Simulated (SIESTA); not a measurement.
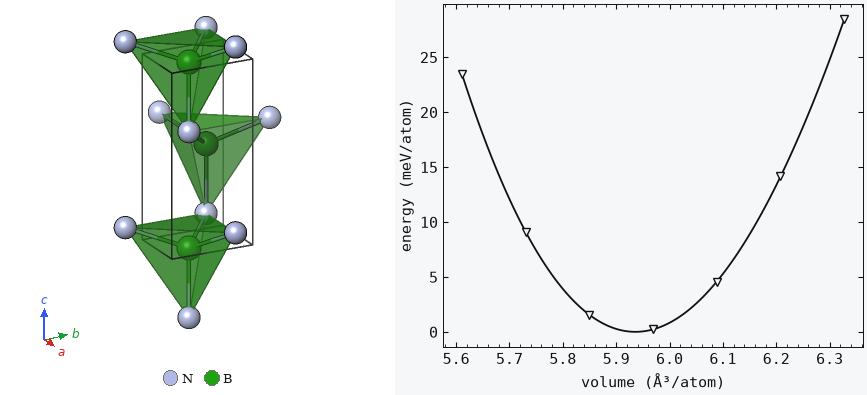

The picture above shows the energy against volume for BN, space group P6_3mc (No. 186). The conventional cell is drawn beside the plot.

Starting cell:
```
N B
1.0
     2.55394    0.00000    0.00000
    -1.27697    2.21178    0.00000
     0.00000    0.00000    4.22685
N B
2 2
Direct
  0.33333 0.66667 0.12528
  0.66667 0.33333 0.62528
  0.33333 0.66667 0.49972
  0.66667 0.33333 0.99972
```

Computed with SIESTA 5.4.2: DFT in numerical atomic orbitals with pseudopotentials, no spin polarisation; energies at scaled volumes of the given cell, shape and fractions fixed, counted from the fit's minimum, third-order Birch-Murnaghan fit. Level: PBEsol.

| setting | value |
| --- | --- |
| k mesh | 12×12×6 |
| occupations | Fermi–Dirac |
| smearing width | 0.05 eV |
| potentials | PseudoDojo 0.4 standard, converted to PSML, two zetas on semicore shells |
| program settings | basis DZP, mesh cutoff 800 Ry |

From this curve and the settings, what does the calculation give for the pressure at the same points?

The pressure falls from 24.09 GPa at volume 5.6110 Å³/atom to −22.12 GPa at 6.3273 Å³/atom, and changes sign near 5.94 Å³/atom.

```tsv
volume (Å³/atom)	pressure (GPa)
5.6110	24.09
5.7303	14.57
5.8497	5.80
5.9691	-2.11
6.0885	-9.44
6.2079	-16.11
6.3273	-22.12
```

Caveats: mulliken charges mean little with such far-reaching orbitals; the atomic fractions, and in a volume scan the shape, are frozen while scaling, which makes layered, chain and framework solids too stiff.

The PBEsol equation of state behind this (4 atoms in its input) took 11 min (wall time) on one thread of Intel Xeon 6975P-C (Granite Rapids). The host was shared, so the time is rough.
